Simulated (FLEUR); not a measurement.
System: cubic perovskite-type BaTiO$_{3}$, space group Pm-3m (No. 221), 5 atoms in the cell.

```
Ba Ti O
1.0
     4.00600    0.00000    0.00000
     0.00000    4.00600    0.00000
     0.00000    0.00000    4.00600
Ba Ti O
1 1 3
Direct
  0.50000 0.50000 0.50000
  0.00000 0.00000 0.00000
  0.00000 0.00000 0.50000
  0.00000 0.50000 0.00000
  0.50000 0.00000 0.00000
```

Level of theory: LDA, all-electron, no spin polarisation, no spin-orbit coupling, 7×7×7 k mesh, Fermi-Dirac smearing of 0.05 eV; code FLEUR.

Predict the main features of the band structure. The path is Γ–X–M–Γ–R–X|M–R.

The bands leave a gap. The gap along this path is 1.71 eV and indirect, from the valence-band top at R to the conduction-band bottom at Γ; the smallest direct gap is 1.82 eV, at Γ. At M the top valence band lies only 0.05 eV lower. Three bands meet at the valence-band top at R: it is triply degenerate (spin aside). The top valence band spans 1.0 eV and the lowest conduction band 2.5 eV. The direct gaps are 4.17 eV at R, 1.82 eV at Γ and 3.56 eV at M.

LDA, GGA and most meta-GGA functionals understate gaps. BaTiO3 is cubic only at high temperature; at room temperature it is distorted.

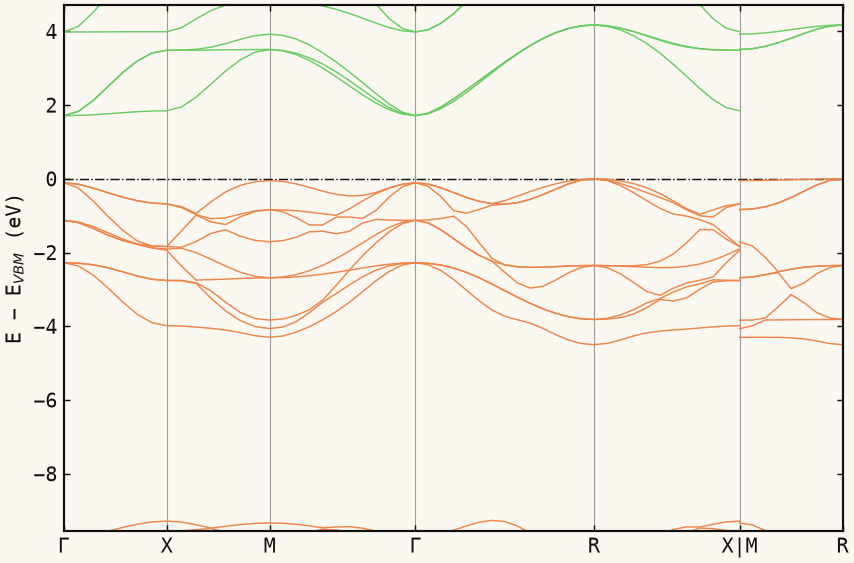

Band structure. Energies are counted from the top of the valence band.

Run time: a run of the LDA band structure behind this (5 atoms in its input) needed 2 min (wall time) on 4 MPI ranks of Intel Xeon at 2.5 GHz (Skylake/Cascade Lake). Launch command: `inpgen -f crystal.txt -profile fastHighL; mpirun -n 4 fleur_MPI -pe_per_kpt 1; mpirun -n 4 fleur_MPI -pe_per_kpt 1 (bands)`. The host was shared with other jobs.
